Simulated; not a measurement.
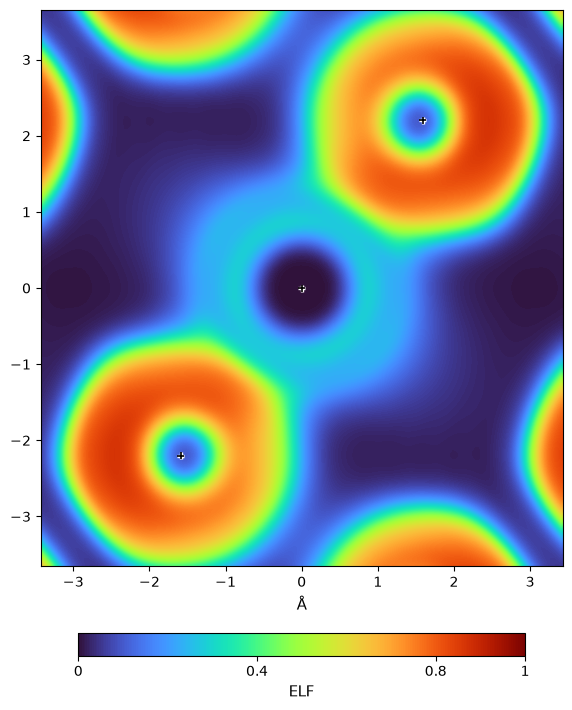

The ELF on a plane through atoms (crosses mark nuclei in the plane).

Level of theory: DFT PBEsol, scalar-relativistic, plane waves, PAW.

Candidates:
A. ScAl3, a = 9.43 Å, b = 3.99 Å, c = 3.99 Å, α = 90.00°, β = 112.16°, γ = 90.00°. Space group C2/m; a structure from a database of computed crystals, not necessarily the ambient phase; changed on purpose from its base cell (strain -0.0500 x Voigt [0, 0, 0, 0, 1, 0], atoms carried along).
B. AlAs (slab), a = 4.01 Å, b = 4.01 Å, c = 24.09 Å, α = 90.00°, β = 90.00°, γ = 90.00°. Relaxed with some atoms or directions held in place (force components of up to 0.5 eV/Å remain).
C. SnSe2, a = 3.82 Å, b = 3.82 Å, c = 6.15 Å, α = 90.00°, β = 90.00°, γ = 120.00°. Space group P-3m1; a cell that goes back to a database of computed crystals (as listed there, or changed since), not necessarily the ambient phase.

Question: Which system is this?

Answer: Candidate C: SnSe2 on the (110) plane of the conventional cell, which holds Sn and Se. Sn–Se (2.72 Å): the ELF is about 0.60 at the midpoint.

Timing: 3 timed runs behind this (inputs of 3 to 6 atoms) needed 16 to 85 s of wall time each, on 1 to 2 threads of various Arm Neoverse and Intel Xeon processors. The hosts were shared, so the times are rough. The program was a development build.
